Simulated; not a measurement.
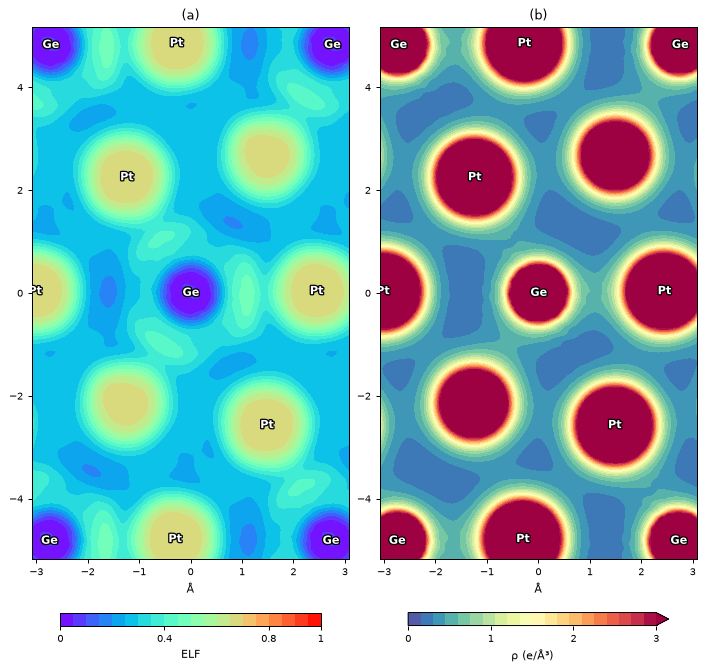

The picture shows: GePt₃. (a) ELF; (b) valence electron density on the (11̄0) plane of the conventional cell.

Space group C2/m; a structure from a database of computed crystals, not necessarily the ambient phase.

Computed with DFT PBEsol, scalar-relativistic, plane waves, PAW.

The density is the valence pseudo-density of a PAW calculation; it isn't the true density close to the nuclei.

The calculation's input:

```
crystal:
  lattice:
    - [3.9151027335, -3.9123824958, 0.0]
    - [3.9151027335, 3.9123824958, 0.0]
    - [-3.9070935494, 0.0, 3.9954103287]
  atoms:
    - { symbol: Ge, position: [0.25128952, 0.25128952, 0.50011858] }
    - { symbol: Ge, position: [0.74871048, 0.74871048, 0.49988142] }
    - { symbol: Pt, position: [0.25079966, 0.74920034, 0.5] }
    - { symbol: Pt, position: [0.74920034, 0.25079966, 0.5] }
    - { symbol: Pt, position: [0.69280135, 0.69280135, 0.0022675] }
    - { symbol: Pt, position: [0.30719865, 0.30719865, 0.9977325] }
    - { symbol: Pt, position: [0.8084247, 0.1915753, 0.0] }
    - { symbol: Pt, position: [0.1915753, 0.8084247, 0.0] }
basis:
  ecutwfc: 420
kpoints:
  mp_grid: { grid: [8, 8, 10] }
hamiltonian:
  xc: pbesol
scf:
  occupations: { method: gaussian, width: 0.1 }
output:
  forces: true
  stress: true
  eigenvalues: true
  write_density: true
  write_potential: true
  elf: true
  volumetric_format: npy
relax:
  adjacent_minimum: "off"
  f_tol: 0.005
  max_steps: 80
  cell: { stress_tol: 0.05 }
```

Run with:

```sh
dft run input.yaml --threads 4 --pin off --max-ram 12288MiB --backend cpu --events-out ev --progress --plain --runs-dir out
```

Below, planes, directions and counts refer to the conventional cell (a = 7.83 Å, b = 7.82 Å, c = 5.47 Å, α = 90.00°, β = 134.05°, γ = 90.00°).

The fields are those of the run's last geometry, not of the input's.

Q: Interpret the plot.

A: Atoms in the plane: Ge and Pt. Atoms just off the plane (Pt, 0.3 Å away) can leave unmarked features too. Ge–Pt (2.45 Å): the density is about 0.58 e/Å³ at the midpoint; the ELF is about 0.45 at the midpoint. Ge–Pt (2.57 Å): ρ is about 0.5 e/Å³ halfway, with its minimum of 0.41 e/Å³ about 1.1 Å from Ge; the ELF is about 0.40 at the midpoint. Between the atoms the lowest density in this plane is 0.19 e/Å³. The features right at Pt lie inside the PAW spheres, where the map follows smoothed inner orbitals and isn't to be read closely.
